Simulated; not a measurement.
```
Mg Gd
1.0
    -3.84428    0.00000   -3.84428
     0.00000   -3.83825    0.00000
    -3.84428    0.00000    3.84428
Mg Gd
2 2
Direct
  0.00000 0.50000 0.50000
  0.50000 0.50000 0.00000
  0.00000 0.00000 0.00000
  0.50000 0.00000 0.50000
```

Space group Pm-3m; spin-polarised.

The calculation used an electronic-structure code, DFT, PAW plane waves, PBE.

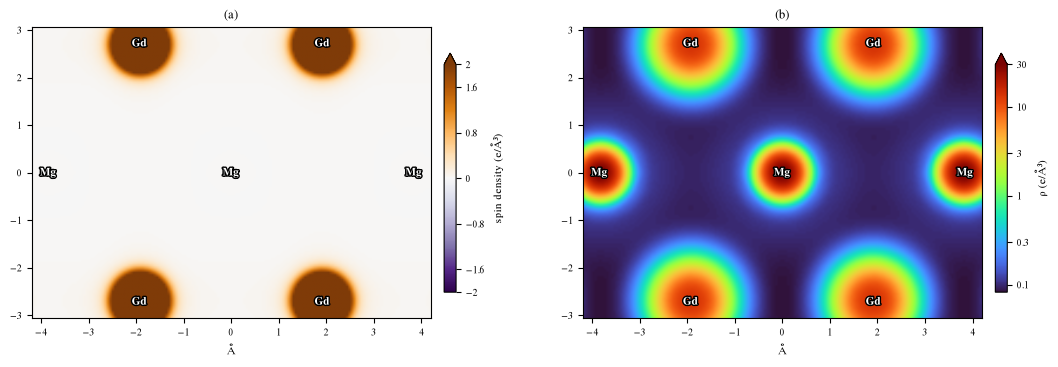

GdMg. (a) spin density (up minus down); (b) valence electron density on the (111) plane of the calculation cell with its axes reversed.

In a PAW calculation such maps are meaningful between the atoms, not at the nuclei.

**Interpret the plot.**

The section cuts through Mg and Gd sites.
Gd–Mg (3.33 Å): ρ is about 0.1 e/Å³ halfway.
Between the atoms the lowest density in this plane is 0.08 e/Å³.
The largest spin moments sit on Gd: +7.2 μB (×2) in one cell of 4 atoms: parallel moments (a ferromagnetic arrangement) in this solution. The cell of the calculation (4 atoms) carries 15.1 μB of net spin moment.

The run behind this (4 atoms in its input) took 74 s of wall time on 2 threads of Arm Neoverse N1, with a peak memory of 0.54 GiB. Command: `dft run input.yaml --threads 2 --pin off --max-ram 4096MiB --backend cpu --events-out ev --progress --plain --runs-dir out`. The host was shared, and the program was a development build.
